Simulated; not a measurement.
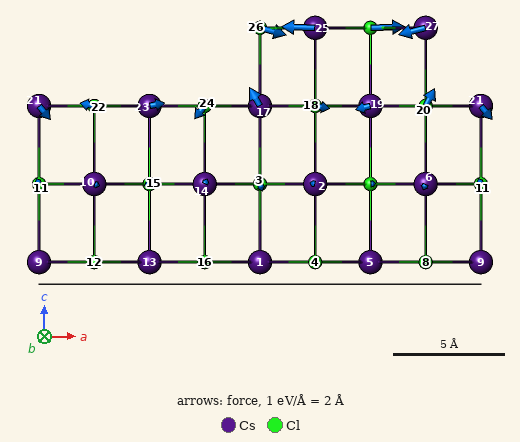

Starting geometry of a slab of composition CsCl (cut from the Fm-3m phase) with the computed forces as blue arrows. Style: ball-and-stick. Shown: the cell of the calculation, outlined in the plane, without the vacuum (origin shifted), along the b axis.

Case: stripe of 2 of 4 rows, two steps. 8 atoms are held fixed.

Method: DFT PBE, scalar-relativistic, plane waves, PAW.

Input
```yaml
crystal:
  lattice:
    - [20.0119782823, 0.0, 0.0]
    - [0.0, 5.0029945706, 0.0]
    - [0.0, 0.0, 22.6129541613]
  atoms:
    - { symbol: Cs, position: [0.0, 0.0, 0.0663336594] }
    - { symbol: Cs, position: [0.125, 0.5, 0.2227772343] }
    - { symbol: Cl, position: [0.0, 0.0, 0.2227772343] }
    - { symbol: Cl, position: [0.125, 0.5, 0.0663336594] }
    - { symbol: Cs, position: [0.25, 1.0, 0.0663336594] }
    - { symbol: Cs, position: [0.375, 0.5, 0.2227772343] }
    - { symbol: Cl, position: [0.25, 1.0, 0.2227772343] }
    - { symbol: Cl, position: [0.375, 0.5, 0.0663336594] }
    - { symbol: Cs, position: [0.5, 1.0, 0.0663336594] }
    - { symbol: Cs, position: [0.625, 0.5, 0.2227772343] }
    - { symbol: Cl, position: [0.5, 1.0, 0.2227772343] }
    - { symbol: Cl, position: [0.625, 0.5, 0.0663336594] }
    - { symbol: Cs, position: [0.75, 1.0, 0.0663336594] }
    - { symbol: Cs, position: [0.875, 0.5, 0.2227772343] }
    - { symbol: Cl, position: [0.75, 1.0, 0.2227772343] }
    - { symbol: Cl, position: [0.875, 0.5, 0.0663336594] }
    - { symbol: Cs, position: [0.0, 0.0, 0.3792208091] }
    - { symbol: Cl, position: [0.125, 0.5, 0.3792208091] }
    - { symbol: Cs, position: [0.25, 1.0, 0.3792208091] }
    - { symbol: Cl, position: [0.375, 0.5, 0.3792208091] }
    - { symbol: Cs, position: [0.5, 1.0, 0.3792208091] }
    - { symbol: Cl, position: [0.625, 0.5, 0.3792208091] }
    - { symbol: Cs, position: [0.75, 1.0, 0.3792208091] }
    - { symbol: Cl, position: [0.875, 0.5, 0.3792208091] }
    - { symbol: Cs, position: [0.125, 0.5, 0.535664384] }
    - { symbol: Cl, position: [0.0, 0.0, 0.535664384] }
    - { symbol: Cs, position: [0.375, 0.5, 0.535664384] }
    - { symbol: Cl, position: [0.25, 1.0, 0.535664384] }
basis:
  ecutwfc: 420
kpoints:
  mp_grid: { grid: [2, 6, 1] }
hamiltonian:
  xc: pbe
scf:
  occupations: { method: gaussian, width: 0.05 }
output:
  forces: true
  eigenvalues: true
  populations: true
  write_density: true
  write_potential: true
  elf: true
  volumetric_format: npy
relax:
  adjacent_minimum: "off"
  f_tol: 0.02
  max_steps: 45
  constraints: [{ sites: [0, 3, 4, 7, 8, 11, 12, 15] }]
efield:
  axis: 3
  dipole_correction: true
  ramp_width: 0.04
```

Command:
```bash
dft run input.yaml --threads 4 --pin off --max-ram 9216MiB --backend cpu --events-out ev --progress --plain --runs-dir out
```

**What follows when this structure is relaxed?**

It isn't relaxed: the largest force vector, on Cl28, is 0.80 eV/Å. The atoms end up moving mostly along the starting forces (cosine between the two patterns 0.88). The largest move is that of Cl26, 0.34 Å at 76° to the normal (−c side). Largest moves by element: Cl 0.34 Å, Cs 0.28 Å. The cell doesn't change. Some distances before and after: Cs27–Cl28 3.538 → 3.211 Å, Cs25–Cl26 3.538 → 3.216 Å, Cs25–Cl28 3.538 → 3.823 Å, Cl3–Cs17 3.538 → 3.813 Å. Among the angles between lasting bonds that change: Cl24–Cs17–Cl26 90.0° → 103.1°, Cl3–Cs17–Cl26 180.0° → 167.7°, Cs27–Cl28–Cs27 90.0° → 102.3°. The energy falls by 0.675 eV per cell of the calculation in 4 geometry steps. Largest force component left free by the constraints: 0.8 eV/Å at the start, 0.0089 eV/Å at the end.

The PBE relaxation behind this (28 atoms in its input) took 8 min of wall time on 4 threads of Arm Neoverse V2, with a peak memory of 6.2 GiB. The host was shared, so the time is rough. The program was a development build.
